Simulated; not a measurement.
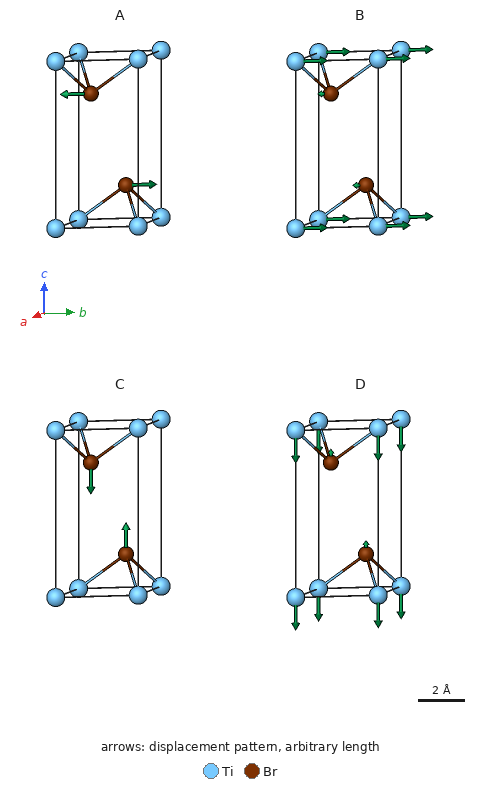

Four optical modes of solid TiBr2 at the zone centre, in no order (one member of each degenerate set). Displacements are drawn as green arrows; their common scale and sign are arbitrary. Style: ball-and-stick. Shown: the cell of the calculation, slightly off an axis.

Computed with DFT PBE, scalar-relativistic, plane waves, PAW. (plane-wave cutoff 420 eV; k-point mesh 12 × 12 × 6; occupations gaussian; smearing width 0.2 eV; collinear spin)

The frequencies depend somewhat on the k-mesh and the smearing.

Question: Rank the modes by frequency, softest first.

Answer: A (109 cm⁻¹), C (143 cm⁻¹), B (207 cm⁻¹), D (246 cm⁻¹). A, E_g: The Ti atoms stay at rest; all motion is along b; atoms of one kind move against one another, with no net shift of their sublattice. C, A₁g: The Ti atoms stay at rest; all motion is along c; atoms of one kind move against one another, with no net shift of their sublattice. B, E_u: The Ti sublattice moves against the Br sublattice, along b; the kinetic energy is shared as Ti 77 %, Br 23 %. D, A₂u: The Ti sublattice moves against the Br sublattice, along c; the kinetic energy is shared as Ti 77 %, Br 23 %. The crystal is metallic in this run.

Limits of the set-up: layers or molecules are held without a dispersion correction, so any spacing between them is unreliable.

Cost: the PBE phonon run behind this needed 16 min of wall time on one thread of Arm Neoverse V2, with a peak memory of 1.8 GiB. The command was `dft run input.yaml --threads 1 --pin off --max-ram 2560MiB --backend cpu --events-out ev --progress --plain --runs-dir out`. The host was shared with other jobs. The program was a development build.
